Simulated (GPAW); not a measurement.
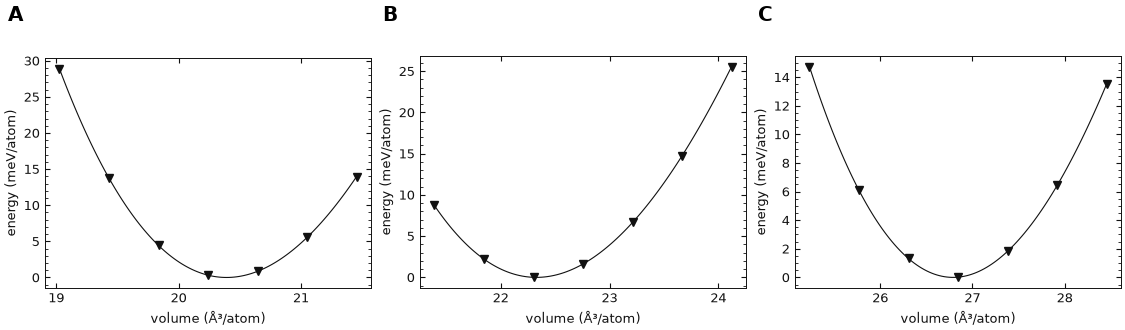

Each panel shows the energy against volume for one of these solids: GaP, F-43m (No. 216); Sr₃SnO, Pm-3m (No. 221); ZnSe, F-43m (No. 216).

Computed with GPAW 26.7.0: PAW DFT in plane waves, on a grid or in atomic orbitals, no spin polarisation; energies at scaled volumes of the given cell, shape and fractions fixed, counted from the fit's minimum, third-order Birch-Murnaghan fit. Level: revPBE with D3(BJ).

Q: Match the panels to the solids.

A: A is GaP (energy from 0.31 meV/atom to 28.92 meV/atom, V0 20.39 Å³/atom, B0 88.9 GPa); B is ZnSe (energy from 0.00 meV/atom to 25.54 meV/atom, V0 22.33 Å³/atom, B0 65.6 GPa); C is Sr₃SnO (energy from 0.01 meV/atom to 14.74 meV/atom, V0 26.79 Å³/atom, B0 46.8 GPa).

Time and hardware: 3 timed runs behind this (revPBE+D3(BJ) equation of state) took 46 s to 3.6 min of wall time each, on one thread of Intel Xeon 6975P-C (Granite Rapids) or Intel Xeon Platinum 8488C (Sapphire Rapids). Shared hosts.
